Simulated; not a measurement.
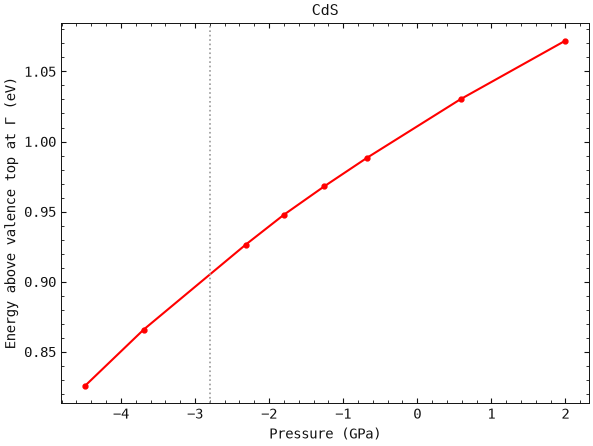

Lowest conduction level at Γ, counted from the valence-band top at Γ. One run is left out (dotted line).

System: zincblende CdS, space group F-43m, 2 atoms in the primitive cell. The cell is scaled uniformly. Level of theory: PBEsol, built-in PAW set, no spin polarisation, no spin-orbit coupling, 7×7×7 k mesh, 420 eV cutoff, Fermi-Dirac smearing of 0.02 eV.

| pressure | Γ (eV) | volume (Å³/atom) |
| --- | --- | --- |
| −4.5 GPa | 0.83 | 27.02 |
| −3.7 GPa | 0.87 | 26.51 |
| −2.3 GPa | 0.93 | 25.74 |
| −1.8 GPa | 0.95 | 25.49 |
| −1.3 GPa | 0.97 | 25.23 |
| −0.7 GPa | 0.99 | 24.98 |
| 0.6 GPa | 1.03 | 24.47 |
| 2.0 GPa | 1.07 | 23.96 |

**Fill in the row for −2.8 GPa.**

A fit through the other points gives 0.91 eV at Γ (a parabola). The run itself gives 0.91 eV, within 0.01 eV of the estimate.

The PAW data sets were made with another functional. LDA, GGA and most meta-GGA functionals understate gaps. The usual form of CdS is wurtzite, though both occur.

Timing: 9 timed runs behind this (inputs of 2 atoms) needed 1.7 to 13 s of wall time each (median 1.8 s), on one thread of Intel Xeon 6975P-C (Granite Rapids). The hosts were shared, so the times are rough. The program was a development build.
